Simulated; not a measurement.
Cell and atoms:

```xyz
4
Lattice="3.3296 -3.3296 0.0000 3.3296 3.3296 0.0000 0.0000 0.0000 4.8261" Properties=species:S:1:pos:R:3 pbc="T T T"
In    0.0000    0.0000    0.0000
In    1.6648   -1.6648    2.4130
In    3.3296    0.0000    0.0000
In    1.6648    1.6648    2.4130
```

### Say what kind of structure these coordinates give.

The element is indium. Strictly the space group is I4/mmm (No. 139, within 0.01 Å). It is a distorted form of a face-centred cubic structure, space group Fm-3m (No. 225) within 0.25 Å: face-centred cubic (Cu type). The cell holds four atoms. Each In atom has twelve In in a cuboctahedral arrangement at 3.33 to 3.37 Å around it. The bonds build a three-dimensional framework.

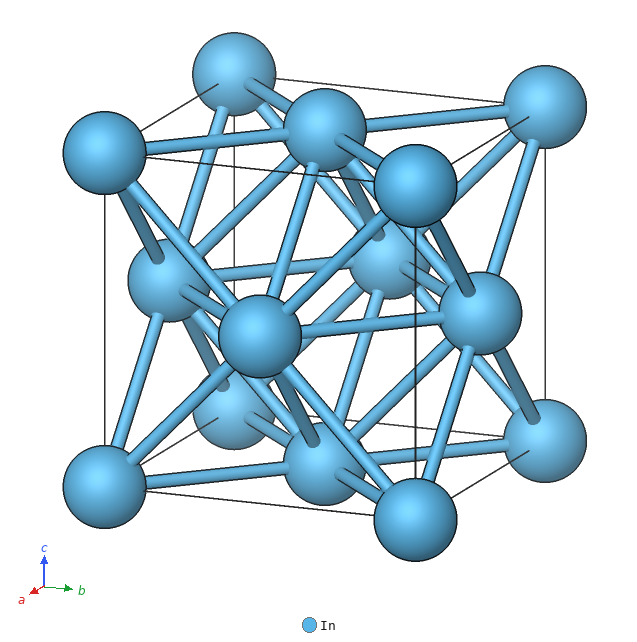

View slightly off an axis, drawn as a ball-and-stick model. One drawn cell (a repeat of the simulation cell) is framed, with atoms on its boundary repeated. Colours: indium blue.

The initial geometry was a structure based on an entry of the Materials Project. The geometry comes from a coarse first relaxation with the program, DFT PBE, scalar-relativistic, plane waves, PAW.

Cost: the PBE cell relaxation behind this needed 19 s on 2 threads of Arm Neoverse V2, with a peak memory of 0.41 GiB. Launch command: `dft run input.yaml --threads 2 --pin off --max-ram 5120MiB --backend cpu --events-out ev --progress --plain --runs-dir out`. The host was shared with other jobs. The program was a development build.
